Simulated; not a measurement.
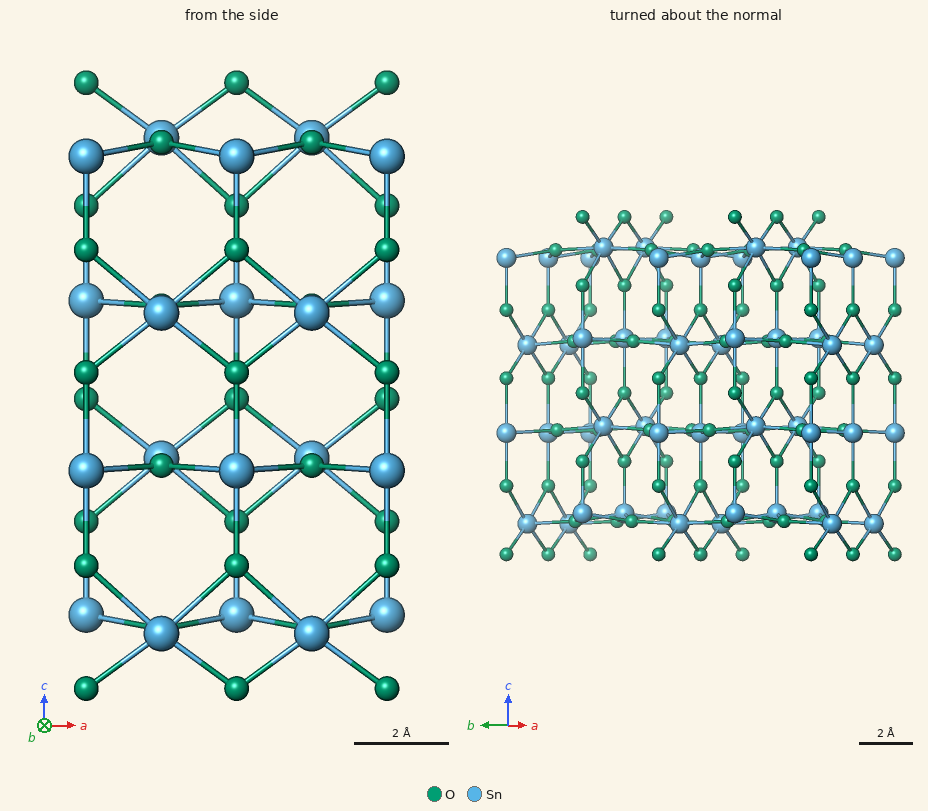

A ball-and-stick picture of a periodic slab, seen from the side and turned about the normal. The surface normal points up in side views; the vacuum is left out. 2×2 cells are drawn in the plane, with atoms at the edges repeated.

The cell holds 8 Sn, 16 O. The slab was cut from bulk SnO2 (P4_2/mnm).

Q: Name the terminations.

A: The top face ends in O, the bottom face in O. The two faces are alike.

Q: Give the thickness from the bottom atom to the top atom.

A: About 13 Å from the lowest to the highest atom.

Q: Which lattice plane is parallel to the surface?

A: (1 1 0).

The calculation used DFT PBEsol, scalar-relativistic, plane waves, PAW, with wavefunction cutoff 420 eV, k-point mesh 8×4×1, Gaussian smearing of 0.05 eV, no spin polarisation.

Q: At what depth below vacuum (top side) do the band edges lie?

A: The valence edge lies 7.55 eV below it (ionisation potential) and the conduction edge 6.67 eV (electron affinity). These are Kohn-Sham band edges, only estimates of the true removal and addition energies, and on cut faces they can belong to dangling-bond states in place of the bulk bands.

The model was built from a structure based on an entry of the Crystallography Open Database, from which, or from its relaxed cell, a slab was cut. The atoms were relaxed in a fixed cell with DFT PBEsol, scalar-relativistic, plane waves, PAW.

Cost: the PBEsol relaxation behind this (24 atoms in its input) took 4.7 min (wall time) on 2 threads of Intel Xeon 6975P-C (Granite Rapids), with a peak memory of 1.7 GiB. Launch command: `dft run input.yaml --threads 2 --pin off --max-ram 5120MiB --backend cpu --events-out ev --progress --plain --runs-dir out`. The host was shared with other jobs. The program was a development build.
